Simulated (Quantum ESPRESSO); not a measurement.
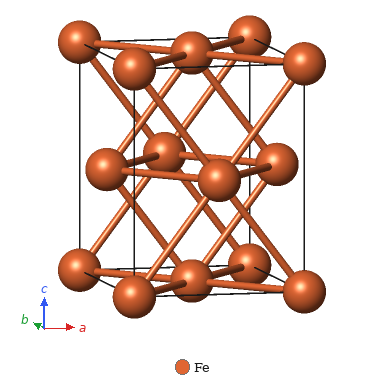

System: Fe, space group Fmmm (No. 69). The picture shows the conventional cell.

Structure:
```xyz
1
Lattice="0.0000 1.9417 1.9651 1.4984 0.0000 1.9651 1.4984 1.9417 0.0000" Properties=species:S:1:pos:R:3 pbc="T T T"
Fe    0.0000    0.0000    0.0000
```

How it was computed, with Quantum ESPRESSO 7.5: plane-wave DFT, collinear spins; energies at scaled volumes of the given cell, shape and fractions fixed, counted from the fit's minimum, third-order Birch-Murnaghan fit. Level: PBEsol, collinear spin.

```tsv
setting	value
k mesh	13×13×13
occupations	Fermi–Dirac
smearing width	0.05 eV
potentials	GBRV 1.5 PBEsol
wave cutoff	761.9 eV
density cutoff	6095 eV
```

Describe the result: the energy and pressure against volume. The volume takes the values 10.75, 10.98, 11.21, 11.44, 11.66, 11.89, 12.12 Å³/atom.

A third-order Birch–Murnaghan fit gives V0 = 10.89 Å³/atom, B0 = 208 GPa and B′ = 6.3. The energy is 1.22 meV/atom at volume 10.75 Å³/atom and 69.60 meV/atom at 12.12 Å³/atom; the lowest computed point is at volume 10.98 Å³/atom (0.48 meV/atom), and no other minimum shows. The pressure falls from 2.73 GPa at volume 10.75 Å³/atom to −15.38 GPa at 12.12 Å³/atom, and changes sign near 10.89 Å³/atom.

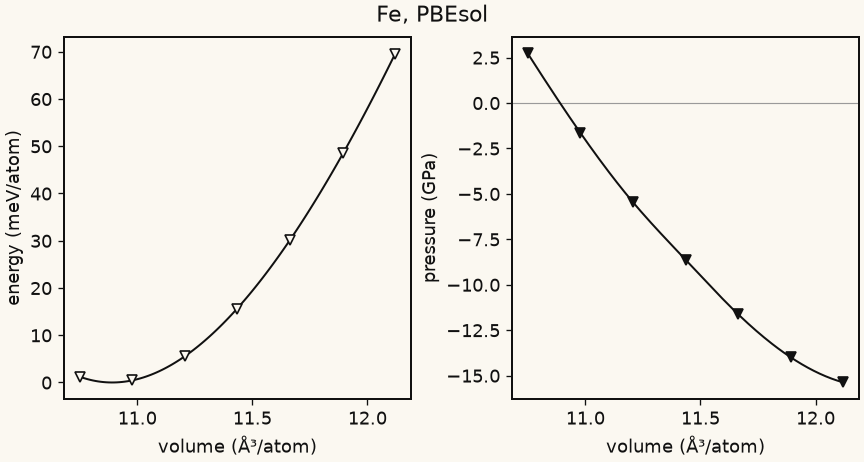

Limits of the calculation: the atomic fractions, and in a volume scan the shape, are frozen while scaling, which makes layered, chain and framework solids too stiff.

Cost: the PBEsol equation of state behind this took 5.7 min on 2 MPI ranks of Arm Neoverse V2. The command was `OMP_NUM_THREADS=1 mpirun -n 2 pw.x -nk 2 -in pw.in > pw.out`. The host was shared with other jobs, which can slow a run.
